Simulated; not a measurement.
# Single-point calculation, with input and output: MoTe$_{2}$ (part 2 of 2)

The same run, continued: MoTe$_{2}$ (P6₃/mmc, 24 atoms in the cell); DFT PBE, scalar-relativistic, plane waves, PAW, no spin polarisation; cutoff 420 eV, 2×2×2 k-mesh, Gaussian smearing of 0.01 eV. The structure derives from a Materials Project entry. It belongs to a series of runs on one base structure; here: the perfect crystal in a cell of 24 atoms.

Geometry of the input (Å; fractional positions):
```
-7.1133  -0.0000  0.0000
3.5567  -6.1603  0.0000
0.0000  0.0000  15.3316
Te 0.3333  0.1667  0.6321
Te 0.3333  0.6667  0.6321
Te 0.8333  0.1667  0.6321
Te 0.8333  0.6667  0.6321
Te 0.1667  0.3333  0.1321
Te 0.1667  0.8333  0.1321
Te 0.6667  0.3333  0.1321
Te 0.6667  0.8333  0.1321
Te 0.1667  0.3333  0.3679
Te 0.1667  0.8333  0.3679
Te 0.6667  0.3333  0.3679
Te 0.6667  0.8333  0.3679
Te 0.3333  0.1667  0.8679
Te 0.3333  0.6667  0.8679
Te 0.8333  0.1667  0.8679
Te 0.8333  0.6667  0.8679
Mo 0.3333  0.1667  0.2500
Mo 0.3333  0.6667  0.2500
Mo 0.8333  0.1667  0.2500
Mo 0.8333  0.6667  0.2500
Mo 0.1667  0.3333  0.7500
Mo 0.1667  0.8333  0.7500
Mo 0.6667  0.3333  0.7500
Mo 0.6667  0.8333  0.7500
```

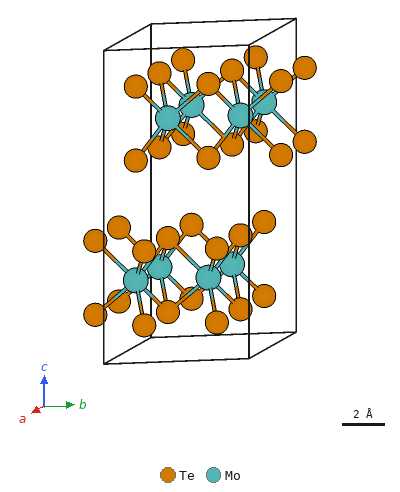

Fig. 1: The input geometry (ball-and-stick view of the cell of the calculation, seen slightly off an axis; bonded neighbours outside the cell are drawn too). An atom can appear more than once, as a periodic image.

Log, continued
```
  k-point 0: bands = ["-50.2364", "-50.2364", "-50.2287", "-50.2287", "-50.2287", "-50.2287", "-50.2287", "-50.2287", "-26.0651", "-26.0651", "-26.0651", "-26.0651", "-26.0651", "-26.0651", "-26.0567", "-26.0567", "-26.0567", "-26.0567", "-26.0464", "-26.0464", "-26.0464", "-26.0464", "-26.0464", "-26.0464", "-26.0463", "-26.0463", "-26.0463", "-26.0463", "-26.0356", "-26.0356", "-26.0356", "-26.0356", "-26.0356", "-26.0356", "-26.0279", "-26.0279", "-26.0279", "-26.0279", "-26.0279", "-26.0279",
      "-26.0016", "-26.0016", "-26.0016", "-26.0015", "-26.0015", "-26.0015", "-25.9993", "-25.9993", "-25.9993", "-25.9991", "-25.9991", "-25.9991", "-25.9943", "-25.9943", "-25.9943", "-25.9943", "-25.9943", "-25.9943", "-25.9915", "-25.9915", "-25.9914", "-25.9914", "-25.9830", "-25.9830", "-25.9830", "-25.9828", "-25.9828", "-25.9828", "-25.9812", "-25.9812", "-25.9811", "-25.9811", "-25.9689", "-25.9685", "-25.9619", "-25.9619", "-25.9619", "-25.9619", "-25.9619", "-25.9619",
      "-25.9602", "-25.9599", "-25.9497", "-25.9497", "-25.9497", "-25.9496", "-25.9496", "-25.9496", "-24.3802", "-24.3802", "-24.3802", "-24.3801", "-24.3801", "-24.3801", "-24.3737", "-24.3737", "-24.3127", "-24.3127", "-24.3127", "-24.3126", "-24.3126", "-24.3126", "-24.2788", "-24.2788", "-24.2788", "-24.2788", "-24.2788", "-24.2788", "-24.2558", "-24.2558", "-24.2558", "-24.2558", "-2.1234", "-2.0306", "-1.2251", "-1.0737", "-0.1766", "-0.1766", "-0.1766", "-0.1377",
      "-0.1377", "-0.1377", "0.1216", "0.1216", "0.1216", "0.1626", "0.1626", "0.1626", "5.0748", "5.0748", "5.0748", "5.1703", "5.1703", "5.1703", "5.2386", "5.8175", "5.9448", "5.9448", "5.9448", "5.9865", "5.9865", "5.9865", "7.0109", "7.0109", "7.0109", "7.2942", "7.2942", "7.2942", "8.0639", "8.1770", "8.1770", "8.1770", "8.2043", "8.2043", "8.2043", "8.7915", "8.7915", "8.7915", "8.8136", "8.8136",
      "8.8174", "8.8174", "8.8358", "8.8358", "8.8358", "9.5619", "9.5791", "9.5791", "9.5879", "9.5879", "9.7114", "9.7114", "9.7114", "9.7141", "9.7141", "9.7141", "9.7363", "10.0907", "10.0907", "10.0907", "10.1730", "10.1730", "10.1730", "10.3598", "11.8347", "11.8347", "11.8347", "11.8540", "11.8540", "11.8540", "12.0910", "12.0910", "12.0910", "12.2550", "12.2550", "12.2550", "13.3204", "13.3204", "13.3204", "13.4683",
      "13.4683", "13.5065", "13.5065", "13.7197", "13.7197", "13.7923", "13.7923", "13.9678", "13.9678", "13.9678", "14.1871", "14.1871", "14.1871", "14.1971", "14.1971", "14.1971", "14.2718", "14.2718", "14.2718", "14.4776", "14.4776"]
  k-point 1: bands = ["-50.2364", "-50.2364", "-50.2287", "-50.2287", "-50.2287", "-50.2287", "-50.2287", "-50.2287", "-26.0651", "-26.0651", "-26.0651", "-26.0651", "-26.0651", "-26.0651", "-26.0567", "-26.0567", "-26.0567", "-26.0567", "-26.0464", "-26.0464", "-26.0464", "-26.0464", "-26.0464", "-26.0464", "-26.0463", "-26.0463", "-26.0463", "-26.0463", "-26.0356", "-26.0356", "-26.0356", "-26.0356", "-26.0356", "-26.0356", "-26.0279", "-26.0279", "-26.0279", "-26.0279", "-26.0279", "-26.0279",
      "-26.0016", "-26.0016", "-26.0016", "-26.0016", "-26.0016", "-26.0016", "-25.9992", "-25.9992", "-25.9992", "-25.9992", "-25.9992", "-25.9992", "-25.9943", "-25.9943", "-25.9943", "-25.9943", "-25.9943", "-25.9943", "-25.9914", "-25.9914", "-25.9914", "-25.9914", "-25.9829", "-25.9829", "-25.9829", "-25.9829", "-25.9829", "-25.9829", "-25.9812", "-25.9812", "-25.9812", "-25.9812", "-25.9687", "-25.9687", "-25.9619", "-25.9619", "-25.9619", "-25.9619", "-25.9619", "-25.9619",
      "-25.9601", "-25.9601", "-25.9496", "-25.9496", "-25.9496", "-25.9496", "-25.9496", "-25.9496", "-24.3802", "-24.3802", "-24.3802", "-24.3802", "-24.3802", "-24.3802", "-24.3737", "-24.3737", "-24.3127", "-24.3127", "-24.3127", "-24.3127", "-24.3127", "-24.3127", "-24.2788", "-24.2788", "-24.2788", "-24.2788", "-24.2788", "-24.2788", "-24.2558", "-24.2558", "-24.2558", "-24.2558", "-2.0804", "-2.0804", "-1.1464", "-1.1464", "-0.1585", "-0.1585", "-0.1585", "-0.1585",
      "-0.1585", "-0.1585", "0.1434", "0.1434", "0.1434", "0.1434", "0.1434", "0.1434", "5.1217", "5.1217", "5.1217", "5.1217", "5.1217", "5.1217", "5.4909", "5.4909", "5.9599", "5.9599", "5.9599", "5.9599", "5.9599", "5.9599", "7.1593", "7.1593", "7.1593", "7.1593", "7.1593", "7.1593", "8.1904", "8.1904", "8.1904", "8.1904", "8.1904", "8.1904", "8.6756", "8.6756", "8.8084", "8.8084", "8.8084", "8.8084",
      "8.8084", "8.8084", "8.8155", "8.8155", "8.8155", "8.8155", "9.5835", "9.5835", "9.5835", "9.5835", "9.7154", "9.7154", "9.7154", "9.7154", "9.7154", "9.7154", "10.1317", "10.1317", "10.1317", "10.1317", "10.1317", "10.1317", "10.2149", "10.2149", "11.8438", "11.8438", "11.8438", "11.8438", "11.8438", "11.8438", "12.1774", "12.1774", "12.1774", "12.1774", "12.1774", "12.1774", "13.4847", "13.4847", "13.4847", "13.4847",
      "13.6215", "13.6215", "13.6215", "13.6215", "13.6215", "13.6215", "13.7586", "13.7586", "13.7586", "13.7586", "14.0761", "14.0761", "14.0761", "14.0761", "14.0761", "14.0761", "14.4958", "14.4958", "14.4958", "14.4958", "14.4958"]
  k-point 2: bands = ["-50.2326", "-50.2326", "-50.2326", "-50.2326", "-50.2287", "-50.2287", "-50.2287", "-50.2287", "-26.0596", "-26.0596", "-26.0595", "-26.0595", "-26.0545", "-26.0545", "-26.0545", "-26.0545", "-26.0517", "-26.0517", "-26.0517", "-26.0517", "-26.0461", "-26.0461", "-26.0461", "-26.0461", "-26.0428", "-26.0428", "-26.0428", "-26.0428", "-26.0383", "-26.0383", "-26.0383", "-26.0383", "-26.0371", "-26.0371", "-26.0371", "-26.0371", "-26.0341", "-26.0341", "-26.0341", "-26.0341",
      "-26.0056", "-26.0056", "-26.0054", "-26.0054", "-25.9987", "-25.9987", "-25.9987", "-25.9987", "-25.9955", "-25.9955", "-25.9953", "-25.9953", "-25.9932", "-25.9932", "-25.9931", "-25.9931", "-25.9928", "-25.9928", "-25.9927", "-25.9927", "-25.9885", "-25.9885", "-25.9885", "-25.9885", "-25.9849", "-25.9849", "-25.9847", "-25.9847", "-25.9821", "-25.9821", "-25.9820", "-25.9820", "-25.9650", "-25.9650", "-25.9649", "-25.9649", "-25.9625", "-25.9625", "-25.9625", "-25.9625",
      "-25.9551", "-25.9551", "-25.9549", "-25.9549", "-25.9501", "-25.9501", "-25.9500", "-25.9500", "-24.3590", "-24.3590", "-24.3590", "-24.3590", "-24.3429", "-24.3429", "-24.3429", "-24.3429", "-24.3183", "-24.3183", "-24.3183", "-24.3183", "-24.3126", "-24.3126", "-24.3126", "-24.3126", "-24.3000", "-24.3000", "-24.3000", "-24.3000", "-24.2673", "-24.2673", "-24.2673", "-24.2673", "-1.3391", "-1.3391", "-1.2534", "-1.2534", "-0.6699", "-0.6699", "-0.5468", "-0.5468",
      "-0.2395", "-0.2395", "-0.1883", "-0.1883", "0.0965", "0.0965", "0.1570", "0.1570", "5.8957", "5.8957", "5.9471", "5.9471", "6.0195", "6.0195", "6.3472", "6.3472", "6.4054", "6.4054", "6.5090", "6.5090", "7.2444", "7.2444", "7.2773", "7.2773", "7.3353", "7.3353", "7.3687", "7.3687", "7.4130", "7.4130", "7.4919", "7.4919", "7.6944", "7.6944", "7.7266", "7.7266", "7.8040", "7.8040", "7.9143", "7.9143",
      "8.7785", "8.7785", "8.7990", "8.7990", "9.0356", "9.0356", "9.0629", "9.0629", "9.0688", "9.0688", "9.4156", "9.4156", "9.4370", "9.4370", "9.6006", "9.6006", "9.6224", "9.6224", "9.7489", "9.7489", "10.1091", "10.1091", "10.1693", "10.1693", "11.6838", "11.6838", "11.7785", "11.7785", "11.9948", "11.9948", "12.1706", "12.1706", "12.2050", "12.2050", "12.2941", "12.2941", "12.3557", "12.3557", "12.4799", "12.4799",
      "12.5332", "12.5332", "12.6288", "12.6288", "12.7253", "12.7253", "13.0169", "13.0169", "13.7488", "13.7488", "13.8378", "13.8378", "13.9872", "13.9872", "14.4947", "14.4947", "15.6183", "15.6183", "15.9760", "15.9760", "16.3285"]
  k-point 3: bands = ["-50.2326", "-50.2326", "-50.2326", "-50.2326", "-50.2287", "-50.2287", "-50.2287", "-50.2287", "-26.0596", "-26.0596", "-26.0596", "-26.0596", "-26.0545", "-26.0545", "-26.0545", "-26.0545", "-26.0517", "-26.0517", "-26.0517", "-26.0517", "-26.0461", "-26.0461", "-26.0461", "-26.0461", "-26.0428", "-26.0428", "-26.0428", "-26.0428", "-26.0383", "-26.0383", "-26.0383", "-26.0383", "-26.0371", "-26.0371", "-26.0371", "-26.0371", "-26.0341", "-26.0341", "-26.0341", "-26.0341",
      "-26.0055", "-26.0055", "-26.0055", "-26.0055", "-25.9987", "-25.9987", "-25.9987", "-25.9987", "-25.9954", "-25.9954", "-25.9954", "-25.9954", "-25.9932", "-25.9932", "-25.9932", "-25.9932", "-25.9927", "-25.9927", "-25.9927", "-25.9927", "-25.9885", "-25.9885", "-25.9885", "-25.9885", "-25.9848", "-25.9848", "-25.9848", "-25.9848", "-25.9820", "-25.9820", "-25.9820", "-25.9820", "-25.9649", "-25.9649", "-25.9649", "-25.9649", "-25.9625", "-25.9625", "-25.9625", "-25.9625",
      "-25.9550", "-25.9550", "-25.9550", "-25.9550", "-25.9501", "-25.9501", "-25.9501", "-25.9501", "-24.3590", "-24.3590", "-24.3590", "-24.3590", "-24.3429", "-24.3429", "-24.3429", "-24.3429", "-24.3183", "-24.3183", "-24.3183", "-24.3183", "-24.3126", "-24.3126", "-24.3126", "-24.3126", "-24.3000", "-24.3000", "-24.3000", "-24.3000", "-24.2673", "-24.2673", "-24.2673", "-24.2673", "-1.2998", "-1.2998", "-1.2998", "-1.2998", "-0.6049", "-0.6049", "-0.6049", "-0.6049",
      "-0.2161", "-0.2161", "-0.2161", "-0.2161", "0.1289", "0.1289", "0.1289", "0.1289", "5.9232", "5.9232", "5.9232", "5.9232", "6.2255", "6.2255", "6.2255", "6.2255", "6.3742", "6.3742", "6.3742", "6.3742", "7.2637", "7.2637", "7.2637", "7.2637", "7.2866", "7.2866", "7.2866", "7.2866", "7.6059", "7.6059", "7.6059", "7.6059", "7.6735", "7.6735", "7.6735", "7.6735", "7.8655", "7.8655", "7.8655", "7.8655",
      "8.7886", "8.7886", "8.7886", "8.7886", "9.0347", "9.0347", "9.0347", "9.0347", "9.2638", "9.2638", "9.2638", "9.2638", "9.4265", "9.4265", "9.4265", "9.4265", "9.7330", "9.7330", "9.7330", "9.7330", "10.1386", "10.1386", "10.1386", "10.1386", "11.8461", "11.8461", "11.8461", "11.8461", "11.9646", "11.9646", "11.9646", "11.9646", "12.1841", "12.1841", "12.1841", "12.1841", "12.5677", "12.5677", "12.5677", "12.5677",
      "12.5785", "12.5785", "12.5785", "12.5785", "12.7707", "12.7707", "12.7707", "12.7707", "13.9147", "13.9147", "13.9147", "13.9147", "14.0910", "14.0910", "14.0910", "14.0910", "15.9074", "15.9074", "15.9074", "15.9074", "16.7258"]
```

Results in brief

```tsv
quantity	value
outcome	converged
space group (tolerance 0.01 Å)	P6₃/mmc (194)
electrons treated	368
free energy	−151334.3312 eV
Fermi energy	11.022 eV
gap on the k-point mesh	1.32 eV
pressure	−0.11 GPa
largest force (length of the vector)	0.010 eV/Å
hardware	4 threads of AMD EPYC (Zen 5), 32 GiB of memory available, shared host
wall time	4.7 s (CPU time 17 s)
peak memory	2.7 GiB
```
